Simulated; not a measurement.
# A series of single points on ZnC20

System: ZnC20 (slab, 21 atoms in the cell).
Method: DFT LDA, scalar-relativistic, plane waves, PAW, PAW set soft_1, no spin polarisation.

The 5 runs differ only in the geometry, by a shift of atoms along one path in a fixed cell. The shift s is measured from run 3: Zn21 moves along the Cartesian direction (1.00, 0.00, 0.00). The structure derives from a Materials Project entry.

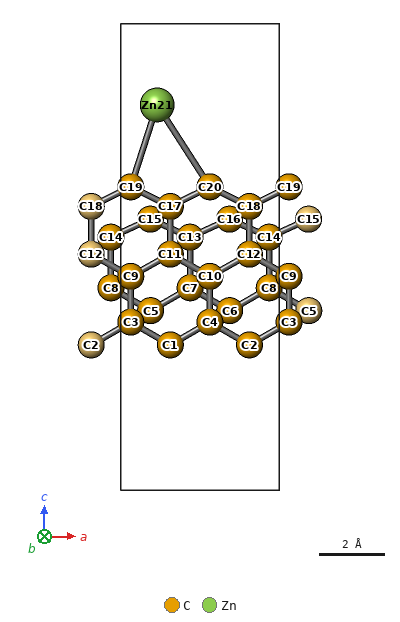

Figure 1. The structure of run 3 (ball-and-stick view of the cell of the calculation, with the vacuum cut short, along the b axis; neighbours outside the cell are drawn fainter; atoms are numbered from 1 in the order of the input). An atom can appear more than once, as a periodic image.

## Input of run 3
```yaml
crystal:
  lattice:
    - [4.8886233871, 0.0, 0.0]
    - [0.0, 6.7320042669, 0.0]
    - [0.0, 0.0, 21.8839971109]
  atoms:
    - { symbol: C, position: [0.3122616933, 0.2500214336, 0.1827819653] }
    - { symbol: C, position: [0.8122616933, 0.2500214336, 0.1827819653] }
    - { symbol: C, position: [0.0622458232, 0.2500214336, 0.2150401427] }
    - { symbol: C, position: [0.5622458232, 0.2500214336, 0.2150401427] }
    - { symbol: C, position: [0.1871631966, 0.7499785664, 0.2311595931] }
    - { symbol: C, position: [0.6871631966, 0.7499785664, 0.2311595931] }
    - { symbol: C, position: [0.4371473264, 0.7499785664, 0.2634177704] }
    - { symbol: C, position: [0.9371473264, 0.7499785664, 0.2634177704] }
    - { symbol: C, position: [0.0620646998, 0.2500214336, 0.2795372209] }
    - { symbol: C, position: [0.5620646998, 0.2500214336, 0.2795372209] }
    - { symbol: C, position: [0.3120866039, 0.2502324405, 0.3109148215] }
    - { symbol: C, position: [0.8120866039, 0.2502324405, 0.3109148215] }
    - { symbol: C, position: [0.4365978075, 0.7493867682, 0.3348647304] }
    - { symbol: C, position: [0.9365978075, 0.7493867682, 0.3348647304] }
    - { symbol: C, position: [0.185841316, 0.7489256033, 0.3603142387] }
    - { symbol: C, position: [0.685841316, 0.7489256033, 0.3603142387] }
    - { symbol: C, position: [0.3122991399, 0.2511940329, 0.3782092305] }
    - { symbol: C, position: [0.8122991399, 0.2511940329, 0.3782092305] }
    - { symbol: C, position: [0.0624121594, 0.2518203843, 0.4059586129] }
    - { symbol: C, position: [0.5624121594, 0.2518203843, 0.4059586129] }
    - { symbol: Zn, position: [0.229078826, 0.2518203843, 0.5215682059] }
basis:
  ecutwfc: 420
kpoints:
  mp_grid: { grid: [6, 4, 1] }
hamiltonian:
  xc: lda
  pseudopotentials: { kind: paw, paw: { folder: soft_1 } }
scf:
  occupations: { method: gaussian, width: 0.1 }
output:
  forces: true
  eigenvalues: true
efield:
  axis: 3
  dipole_correction: true
  ramp_width: 0.04
```

Command:
```bash
dft run input.yaml --threads 1 --pin off --max-ram 3072MiB --backend cpu --events-out ev --progress --plain --runs-dir out
```

Run 4 differs from it as follows:
```diff
-    - { symbol: Zn, position: [0.229078826, 0.2518203843, 0.5215682059] }
+    - { symbol: Zn, position: [0.3957454927, 0.2518203843, 0.5215682059] }
```

## Results, with one run withheld

| run | shift s of Zn21 (Å) | free energy per atom, from the lowest run given (meV) | force along the path (eV/Å) |
| --- | --- | --- | --- |
| 1 | −0.8148 | 1.90 | 0.000 |
| 2 | −0.4074 | 1.09 | 0.064 |
| 3 | 0.0000 | 0.00 | 0.041 |
| 4 | 0.8148 | ? | ? |
| 5 | 1.2222 | 1.09 | −0.064 |

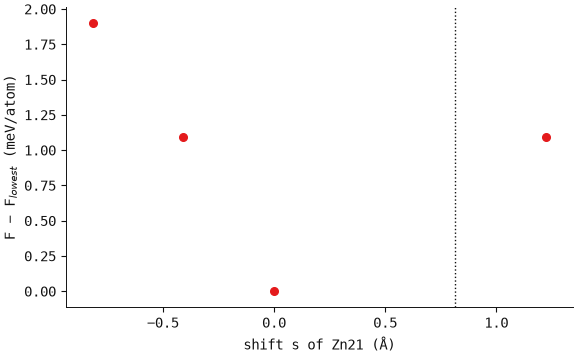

Figure 2. Free energy per atom of the runs given; the dotted line marks run 4.

Fit the runs given and predict run 4.

A quadratic polynomial in the coordinate, fitted to the 4 runs given, misses them by at most 0.25 meV per atom. With x = s − 0.0000, it reads F = 0.16685 − 1.0533 x + 1.4686 x² (meV per atom). At run 4 it gives 0.28 meV per atom, and the run itself gives 0.01. The slope of the fit gives a force −dF/ds of −0.028 eV/Å along the path (summed over the atoms that move), and the printed forces give −0.041 eV/Å. The fit has its minimum at s = 0.3586 Å.

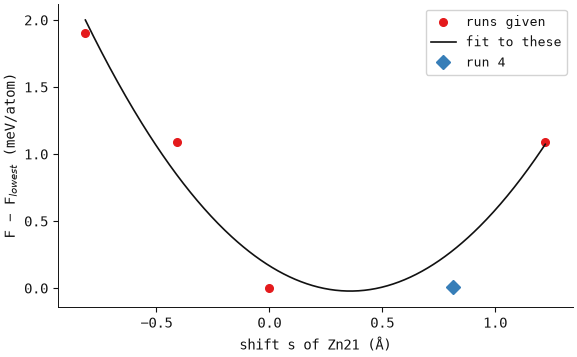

Figure 3. The fit and the withheld run.

## Output, shortened to warnings, some set-up lines, iterations and results (run 4)
```
Warning: [file] the record states the generating functional pbe (its physics header spells it `PBE`), which answers neither for hamiltonian.xc's functional nor for the lda family's — results may be inconsistent (PPs are generated against a specific XC)
Warning: [file] the record states the generating functional pbe (its physics header spells it `PBE`), which answers neither for hamiltonian.xc's functional nor for the lda family's — results may be inconsistent (PPs are generated against a specific XC)
Basis set: ecut = 420 eV, 14039 PW (Γ)
Symmetry: 1 space group operations
k-points: 14 of 24 (time reversal used)
[...]
SCF iter   1: F=—  HF=-8094.275952 eV  |F-HF|=—  |Δ(HF+E_count)|=         —  Δρ=6.83e-2  dr2=5.16e1  ethr=3.10e-3  p=-0.000 e·Å  D=-2.35e-7 V/Å  ΔV_dip=0.00 eV  …
SCF iter   2: F=—  HF=-8082.037989 eV  |F-HF|=—  |Δ(HF+E_count)|=    1.22e1  Δρ=3.31e-2  dr2=1.45e1  ethr=3.10e-3  p=1.166 e·Å  D=2.93e-1 V/Å  ΔV_dip=-6.41 eV  …
SCF iter   3: F=—  HF=-8080.650972 eV  |F-HF|=—  |Δ(HF+E_count)|=    1.39e0  Δρ=2.66e-2  dr2=5.14e0  ethr=3.10e-3  p=0.540 e·Å  D=1.36e-1 V/Å  ΔV_dip=-2.97 eV  …
SCF iter   4: F=—  HF=-8079.349156 eV  |F-HF|=—  |Δ(HF+E_count)|=    1.30e0  Δρ=9.02e-3  dr2=1.60e0  ethr=3.10e-3  p=0.545 e·Å  D=1.37e-1 V/Å  ΔV_dip=-3.00 eV  …
SCF iter   5: F=—  HF=-8079.238732 eV  |F-HF|=—  |Δ(HF+E_count)|=   1.10e-1  Δρ=6.01e-3  dr2=5.72e-1  ethr=1.74e-3  p=0.568 e·Å  D=1.43e-1 V/Å  ΔV_dip=-3.12 eV  …
[... 7 lines ...]
SCF iter  13: F=—  HF=-8079.120231 eV  |F-HF|=—  |Δ(HF+E_count)|=   1.64e-5  Δρ=2.12e-5  dr2=5.56e-6  ethr=1.43e-8  p=0.450 e·Å  D=1.13e-1 V/Å  ΔV_dip=-2.47 eV  …
SCF iter  14: F=—  HF=-8079.120232 eV  |F-HF|=—  |Δ(HF+E_count)|=   1.05e-6  Δρ=1.09e-5  dr2=1.50e-6  ethr=6.04e-9  p=0.450 e·Å  D=1.13e-1 V/Å  ΔV_dip=-2.47 eV  …
SCF iter  15: F=—  HF=-8079.120233 eV  |F-HF|=—  |Δ(HF+E_count)|=   3.79e-7  Δρ=5.69e-6  dr2=2.21e-7  ethr=1.63e-9  p=0.450 e·Å  D=1.13e-1 V/Å  ΔV_dip=-2.47 eV  …
SCF iter  16: F=-8079.120233 eV  HF=-8079.120233 eV  |F-HF|=2.78e-8  |Δ(HF+E_count)|=   5.59e-8  Δρ=2.07e-6  dr2=4.97e-8  ethr=1.09e-10  p=0.450 e·Å  D=1.13e-1 V/Å  …
SCF 1 converged in 16 iterations: F = -8079.120233 eV  dr2 = 4.97e-8
SCF converged after 16 iterations
Free energy (F): -8079.120233 eV
Harris-Foulkes:  -8079.120233 eV  (|F-HF|=2.78e-8)
Internal energy: -8079.018170 eV  (E = F + TS)
E sigma→0 (E₀):  -8079.069202 eV
Entropy (-TS):   -0.102063 eV (-4.860 meV/atom)
Fermi energy:    -2.438314 eV
Dipole field:    D = 0.113098 V/Å  (p = 0.450142 e·Å, saw-weighted, corrected)
Work function:   Φ+ = 4.4680 eV   Φ− = 6.9431 eV
Levels:          The Fermi level and band energies are counted from a zero that moves with the ramp; work functions are not
--- Per-component energies (eV) ---
  E_band       = -922.962889
  E_kinetic    = 1869.806088
  E_local      = -43090.810783  (includes V_loc(G=0)·N_el)
  E_nonlocal   = 1323.786717
  E_hartree    = 20365.429324
  E_xc         = -986.030276
  E_vxc        = -1173.043526  (∫ρ·V_xc dr)
  E_paw        = -3673.120227  (= ΣΔE_a)
  E_vpaw       = -589.661449  (= ΣTr[D̂ρ^β])
  E_aug_tail   = -0.000005  (compensation charges beyond the density's cutoff)
  E_efield     = 0.025455  (sawtooth field / dipole correction)
  E_vefield    = 6.099151  (∫n·V_field dr)
  E_ewald      = 16109.081744
  E_core_change = 2.813793  (= ΣΔE_core)
  E_smearing   = -0.102063  (= −TS)
  E_closure    = -0.000000  (closes the sum)
  Σ components = -8079.120233   (vs F -8079.120233, Δ=0.00e0)
--- Forces (eV/Å), atoms counted from 1 ---
  atom   1  C     -0.08886420     0.00084932     2.08025012
  atom   2  C     -0.02768851     0.00129324     2.01877079
  atom   3  C      0.02948484    -0.00764889    -3.37416973
  atom   4  C      0.07741922    -0.00778824    -3.47270342
  atom   5  C      0.14724147     0.00292223     3.52762937
  atom   6  C      0.14786750     0.00293114     3.52977136
  atom   7  C     -0.16743477    -0.00275117    -3.50011136
  atom   8  C     -0.17177952    -0.00266719    -3.49279498
  atom   9  C     -0.05937294     0.00508560     1.20446667
  atom  10  C      0.10767642     0.00493332     1.23242232
  atom  11  C      0.00771373     0.00518417     0.41178960
  atom  12  C      0.00312241     0.00262069     0.25456839
  atom  13  C     -0.00112537     0.00066496    -0.08829307
  atom  14  C     -0.00742662     0.00070293    -0.08601560
  atom  15  C     -0.00152314    -0.00049143     0.09862184
  atom  16  C      0.00185513    -0.00010041     0.08964548
  atom  17  C     -0.04898531     0.00170182    -0.51931926
  atom  18  C      0.09951928    -0.00250181    -1.17915019
  atom  19  C     -0.07920096    -0.00358750     1.44985617
  atom  20  C      0.07260586    -0.00501868     1.79032749
  atom  21  Zn    -0.04112049     0.00370160    -1.97518197
  max |Σ_I F_I| component: 3.80e-4 eV/Å
```

The program warns: the PAW datasets were made with another functional.

Cost: 5 timed runs behind this (LDA single point; inputs of 21 atoms) took 98 s to 1.7 min of wall time each (median 99 s), on one thread of Arm Neoverse V2. The hosts were shared with other jobs. The program was a development build.
